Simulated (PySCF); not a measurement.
Run report: Si, density-of-states run (part 2 of 2)

Si (1 atom in the cell); Kohn-Sham DFT of a periodic cell in Gaussian orbitals, PBEsol, DZVP-MOLOPT-SR/GTH-PBE, no spin polarisation (PySCF 2.14.0); 13×13×13 k-mesh, fermi-dirac of 0.05 eV. The structure derives from a Materials Project entry.

Geometry of the input (Å; fractional positions):
```
-1.6269  1.6269  1.3203
1.6269  -1.6269  1.3203
1.6269  1.6269  -1.3203
Si 0.0000  0.0000  0.0000
```

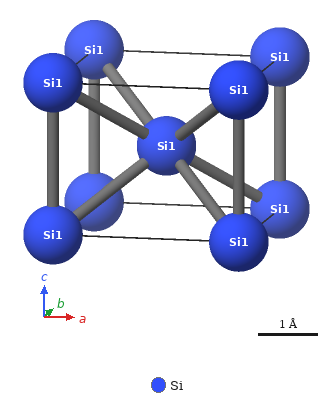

The input geometry (ball-and-stick view of the cell 2 times as large as that of the calculation, set on its symmetry axes, seen slightly off an axis; atoms are numbered from 1 in the order of the input).

**What the program printed, continued**
```
120:  0.923077,  0.076923,  0.692308    8/2197
121:  0.923077,  0.076923,  0.769231    8/2197
122:  0.923077,  0.076923,  0.846154    8/2197
123:  0.923077,  0.076923,  0.923077    4/2197
124:  0.923077,  0.153846,  0.461538    8/2197
125:  0.923077,  0.153846,  0.538462    16/2197
126:  0.923077,  0.153846,  0.615385    16/2197
127:  0.923077,  0.153846,  0.692308    16/2197
128:  0.923077,  0.153846,  0.769231    16/2197
129:  0.923077,  0.153846,  0.846154    8/2197
130:  0.923077,  0.153846,  0.923077    16/2197
131:  0.923077,  0.230769,  0.461538    16/2197
132:  0.923077,  0.230769,  0.538462    16/2197
133:  0.923077,  0.230769,  0.615385    16/2197
134:  0.923077,  0.230769,  0.692308    16/2197
135:  0.923077,  0.230769,  0.769231    8/2197
136:  0.923077,  0.230769,  0.846154    16/2197
137:  0.923077,  0.307692,  0.384615    8/2197
138:  0.923077,  0.307692,  0.461538    16/2197
139:  0.923077,  0.307692,  0.538462    16/2197
140:  0.923077,  0.307692,  0.615385    16/2197
141:  0.923077,  0.307692,  0.692308    8/2197
142:  0.923077,  0.307692,  0.769231    16/2197
143:  0.923077,  0.384615,  0.384615    16/2197
144:  0.923077,  0.384615,  0.461538    16/2197
145:  0.923077,  0.384615,  0.538462    16/2197
146:  0.923077,  0.384615,  0.615385    8/2197
147:  0.923077,  0.384615,  0.692308    16/2197
148:  0.923077,  0.384615,  0.846154    8/2197
149:  0.923077,  0.461538,  0.307692    8/2197
150:  0.923077,  0.461538,  0.384615    16/2197
151:  0.923077,  0.461538,  0.461538    16/2197
152:  0.923077,  0.461538,  0.538462    8/2197
153:  0.923077,  0.461538,  0.615385    16/2197
154:  0.923077,  0.461538,  0.846154    16/2197
155:  0.923077,  0.538462,  0.307692    16/2197
156:  0.923077,  0.538462,  0.384615    16/2197
157:  0.923077,  0.538462,  0.461538    8/2197
158:  0.923077,  0.538462,  0.538462    16/2197
159:  0.923077,  0.538462,  0.769231    8/2197
160:  0.923077,  0.538462,  0.846154    16/2197
161:  0.923077,  0.615385,  0.230769    8/2197
162:  0.923077,  0.615385,  0.307692    16/2197
163:  0.923077,  0.615385,  0.384615    8/2197
164:  0.923077,  0.615385,  0.461538    16/2197
165:  0.923077,  0.615385,  0.769231    16/2197
166:  0.923077,  0.615385,  0.846154    16/2197
167:  0.923077,  0.615385,  0.923077    16/2197
168:  0.923077,  0.692308,  0.230769    16/2197
169:  0.923077,  0.692308,  0.307692    8/2197
170:  0.923077,  0.692308,  0.384615    16/2197
171:  0.923077,  0.692308,  0.692308    8/2197
172:  0.923077,  0.692308,  0.769231    16/2197
173:  0.923077,  0.692308,  0.846154    16/2197
174:  0.923077,  0.692308,  0.923077    16/2197
175:  0.923077,  0.769231,  0.153846    8/2197
176:  0.923077,  0.769231,  0.230769    8/2197
177:  0.923077,  0.769231,  0.307692    16/2197
178:  0.923077,  0.769231,  0.692308    16/2197
179:  0.923077,  0.769231,  0.769231    16/2197
180:  0.923077,  0.769231,  0.846154    16/2197
181:  0.923077,  0.769231,  0.923077    16/2197
182:  0.923077,  0.846154,  0.153846    8/2197
183:  0.923077,  0.846154,  0.230769    16/2197
184:  0.923077,  0.846154,  0.615385    8/2197
185:  0.923077,  0.846154,  0.692308    16/2197
186:  0.923077,  0.846154,  0.769231    16/2197
187:  0.923077,  0.846154,  0.846154    16/2197
188:  0.923077,  0.846154,  0.923077    16/2197
189:  0.923077,  0.923077,  0.076923    2/2197
190:  0.923077,  0.923077,  0.153846    8/2197
191:  0.923077,  0.923077,  0.615385    8/2197
192:  0.923077,  0.923077,  0.692308    8/2197
193:  0.923077,  0.923077,  0.769231    8/2197
194:  0.923077,  0.923077,  0.846154    8/2197
195:  0.923077,  0.923077,  0.923077    8/2197

******** <class 'pyscf.pbc.scf.smearing.SmearingKsymAdaptedKRKS'> ********
method = SmearingKsymAdaptedKRKS
initial guess = minao
damping factor = 0
level_shift factor = 0
DIIS = <class 'pyscf.scf.diis.CDIIS'>
diis_start_cycle = 1
diis_space = 8
diis_damp = 0
SCF conv_tol = 1e-07
SCF conv_tol_grad = None
SCF max_cycles = 60
direct_scf = True
direct_scf_tol = 1e-13

******** PBC SCF flags ********
N kpts (BZ) = 2197
N kpts (IBZ) = 196
Exchange divergence treatment (exxdiv) = ewald
    madelung (= occupied orbital energy shift) = 0.04871791720324668
    Total energy shift due to Ewald probe charge = -1/2 * Nelec*madelung = -0.0974358344065
DF object = <pyscf.pbc.df.fft.FFTDF object>
XC functionals = pbesol
small_rho_cutoff = 0
Uniform grid, mesh = [17 17 17]
Set gradient conv threshold to 0.000316228
nelec by numeric integration = 3.9999999999999982
init E= -3.97251534005179
    sigma = 0.00183747  Optimized mu = 0.417954919398  entropy = 0.0970592093485
nelec by numeric integration = 4.0000000000000195
    Total E(T) = -3.91265352286239  Free energy = -3.9128318662478  E0 = -3.9127426945551
cycle= 1 E= -3.91265352286239  delta_E= 0.0599  |g|= 0.277  |ddm|= 26.5
    sigma = 0.00183747  Optimized mu = 0.413664545943  entropy = 0.0962824877069
nelec by numeric integration = 4.000000000000018
    Total E(T) = -3.91288762472894  Free energy = -3.91306454091163  E0 = -3.91297608282029
cycle= 2 E= -3.91288762472894  delta_E= -0.000234  |g|= 0.0276  |ddm|= 2.05
    sigma = 0.00183747  Optimized mu = 0.414030055149  entropy = 0.0962971329778
nelec by numeric integration = 4.000000000000018
    Total E(T) = -3.91289075767605  Free energy = -3.91306770076898  E0 = -3.91297922922252
cycle= 3 E= -3.91289075767605  delta_E= -3.13e-06  |g|= 0.00114  |ddm|= 0.184
    sigma = 0.00183747  Optimized mu = 0.414021064412  entropy = 0.0962888199333
nelec by numeric integration = 4.000000000000019
    Total E(T) = -3.91289078264751  Free energy = -3.91306771046548  E0 = -3.91297924655649
cycle= 4 E= -3.91289078264751  delta_E= -2.5e-08  |g|= 8.02e-05  |ddm|= 0.0122
    sigma = 0.00183747  Optimized mu = 0.414021246516  entropy = 0.0962895306561
nelec by numeric integration = 4.000000000000016
    Total E(T) = -3.91289078138939  Free energy = -3.91306771051328  E0 = -3.91297924595134
Extra cycle  E= -3.91289078138939  delta_E= 1.26e-09  |g|= 1.45e-05  |ddm|= 0.00096
converged SCF energy = -3.91289078138939
levels (eV)
k  0.0000  0.0000  0.0000   -3.539 21.455 21.845 21.845 25.315 25.914 27.391
k  0.5385 -0.0000  0.4615   3.684 6.289 16.240 18.178 18.204 21.225 31.496
k  0.5385  0.4615  0.0000   2.099 4.419 20.582 23.516 23.834 23.934 30.236
k  0.5385  0.4615  0.5385   7.617 8.956 10.574 13.251 15.626 18.326 37.191
k  0.5385  0.5385  0.4615   8.994 8.994 9.882 12.645 13.624 20.557 36.865
k  0.6154 -0.0000  0.3846   1.503 9.232 16.326 18.345 18.932 21.986 31.413
k  0.6154  0.3846  0.0000   0.439 6.677 20.837 23.286 24.099 24.262 29.532
k  0.6154  0.3846  0.5385   6.006 8.070 12.355 15.402 15.908 18.714 35.422
k  0.6154  0.3846  0.6154   4.369 9.548 11.690 16.189 17.632 19.102 35.633
k  0.6154  0.4615  0.4615   7.543 8.185 11.604 13.787 13.891 20.738 35.587
k  0.6154  0.4615  0.5385   6.076 9.290 11.264 13.920 15.327 20.919 35.399
k  0.6154  0.5385  0.4615   8.072 9.405 10.639 11.531 13.848 24.123 34.702
k  0.6154  0.6154  0.3846   8.406 9.894 9.894 11.071 13.874 27.481 33.668
k  0.6923 -0.0000  0.3077   -0.304 12.574 16.664 18.718 20.245 23.374 31.376
k  0.6923  0.3077  0.0000   -0.982 9.300 21.351 22.913 24.510 24.878 28.419
k  0.6923  0.3077  0.5385   4.622 6.821 14.889 16.472 18.335 19.481 32.804
k  0.6923  0.3077  0.6154   2.973 8.960 13.586 16.754 19.839 20.490 33.038
k  0.6923  0.3077  0.6923   1.566 10.736 13.108 17.318 20.594 23.136 33.243
k  0.6923  0.3846  0.4615   6.009 6.877 13.834 14.393 16.499 21.277 33.047
k  0.6923  0.3846  0.5385   4.556 8.546 13.022 14.397 17.929 21.458 33.113
k  0.6923  0.3846  0.6154   3.019 10.180 12.426 14.834 20.440 22.011 32.772
k  0.6923  0.4615  0.4615   6.476 8.529 11.290 12.944 15.999 24.453 32.412
k  0.6923  0.4615  0.5385   4.844 9.998 11.459 12.435 18.195 24.782 31.828
k  0.6923  0.5385  0.3846   8.235 8.909 9.106 12.652 15.119 27.588 31.749
k  0.6923  0.5385  0.4615   6.995 8.821 10.191 12.380 16.503 27.708 31.084
k  0.6923  0.6154  0.3846   6.301 9.526 10.759 12.588 15.725 30.237 30.647
k  0.6923  0.6154  0.6923   4.661 6.913 9.500 17.326 23.560 27.117 32.783
k  0.6923  0.6923  0.3077   4.218 11.706 11.706 12.885 16.543 30.243 30.243
k  0.6923  0.6923  0.6154   6.381 7.081 7.654 16.626 23.114 26.195 33.030
k  0.7692 -0.0000  0.2308   -1.720 16.235 17.343 19.393 21.900 25.116 31.007
k  0.7692 -0.0000  0.6154   4.137 5.165 12.409 18.292 24.688 27.856 30.470
k  0.7692  0.0000  0.6923   2.700 6.894 12.564 18.410 23.989 28.519 30.555
k  0.7692  0.2308  0.0000   -2.100 12.221 22.129 22.508 24.765 25.683 27.425
k  0.7692  0.2308  0.5385   3.526 5.784 17.318 17.691 20.577 21.741 30.013
k  0.7692  0.2308  0.6154   1.871 8.005 16.431 17.601 20.937 23.589 30.265
k  0.7692  0.2308  0.6923   0.457 10.487 15.259 18.165 21.662 25.905 30.711
k  0.7692  0.2308  0.7692   -0.657 12.529 15.105 19.008 22.687 28.245 30.842
k  0.7692  0.3077  0.4615   4.754 5.720 14.935 16.685 19.757 22.146 30.235
k  0.7692  0.3077  0.5385   3.311 7.439 15.053 15.804 20.992 22.342 30.347
k  0.7692  0.3077  0.6154   1.763 9.762 14.427 15.602 22.688 23.459 30.566
Mulliken charges [0.]
   -3.70    0.0038
   -3.20    0.0532
   -2.70    0.0819
   -2.20    0.1414
   -1.70    0.1010
   -1.20    0.1550
   -0.70    0.1111
   -0.20    0.2443
    0.30    0.1455
    0.80    0.2229
    1.30    0.1958
    1.80    0.2415
    2.30    0.2854
    2.80    0.3122
    3.30    0.2690
    3.80    0.2440
    4.30    0.2752
    4.80    0.4051
    5.30    0.2401
    5.80    0.2564
    6.30    0.4047
    6.80    0.2944
    7.30    0.4141
    7.80    0.2370
    8.30    0.3922
    8.80    0.4347
    9.30    0.3767
    9.80    0.4164
   10.30    0.3869
   10.80    0.3045
   11.30    0.5141
   11.80    0.3680
   12.30    0.4676
   12.80    0.3699
   13.30    0.2537
   13.80    0.5511
   14.30    0.5735
   14.80    0.3648
   15.30    0.4771
   15.80    0.3764
   16.30    0.5527
   16.80    0.5956
   17.30    0.4131
   17.80    0.5112
   18.30    0.4235
   18.80    0.5049
   19.30    0.2645
   19.80    0.4064
   20.30    0.3158
   20.80    0.4376
   21.30    0.4966
```

**Summary**

```csv
quantity,value
outcome,converged
space group (tolerance 0.01 Å),I4/mmm (139)
electrons treated,4
free energy,−106.4800 eV
total energy,−106.4752 eV
Fermi energy of the self-consistent step,11.266 eV
gap on the k-point mesh,none (metallic)
hardware,"2 threads of Intel Xeon @ 2.50GHz (Skylake/Cascade Lake), 189 GiB of memory available, shared host"
wall time,2.8 min (CPU time 4.8 min)
peak memory,2.3 GiB
```
